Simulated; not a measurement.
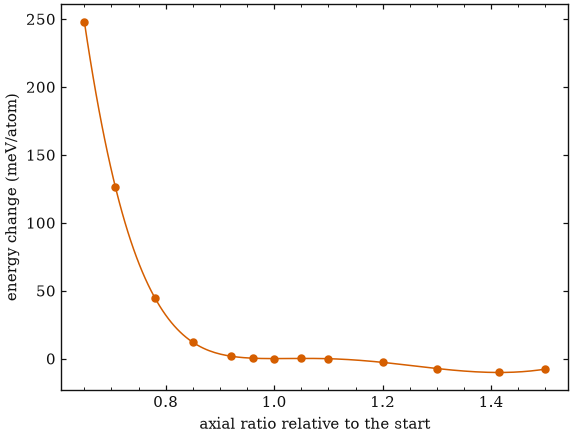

Figure. Energy change against relative axial ratio for Sr, space group Im-3m (No. 229).

The energy change is 248 meV/atom at relative axial ratio 0.650 and −8 meV/atom at 1.500; the lowest computed point is at relative axial ratio 1.414 (−10 meV/atom).

Method: deformation of a crystal at fixed volume, lengths along the axis scaled against those across it, fractional coordinates fixed, by plane-wave density functional theory with PAW datasets, free energies less that of the undisturbed cell; scalar-relativistic. Level: PBEsol, no spin polarisation.

```csv
setting,value
wave cutoff,420 eV
k mesh,16×16×16
occupations,Gaussian
smearing width,0.15 eV
k shift,"(0, 0, 0) (mesh steps)"
start,as given
path,tetragonal
axis direction,"(0, 0, 1) (Cartesian unit vector)"
```

Starting cell:
```
CELL_PARAMETERS angstrom
-2.42500 2.42500 2.42500
2.42500 -2.42500 2.42500
2.42500 2.42500 -2.42500
ATOMIC_POSITIONS crystal
Sr 0.00000 0.00000 0.00000
```

Limits of the calculation: reference crystal is not relaxed.

Time and hardware: 13 of the runs behind this (PBEsol single point) needed 4.1 to 14 s of wall time each (median 9.7 s), on one thread of Arm Neoverse V1. The hosts were shared, so the times are rough. The program was a development build.
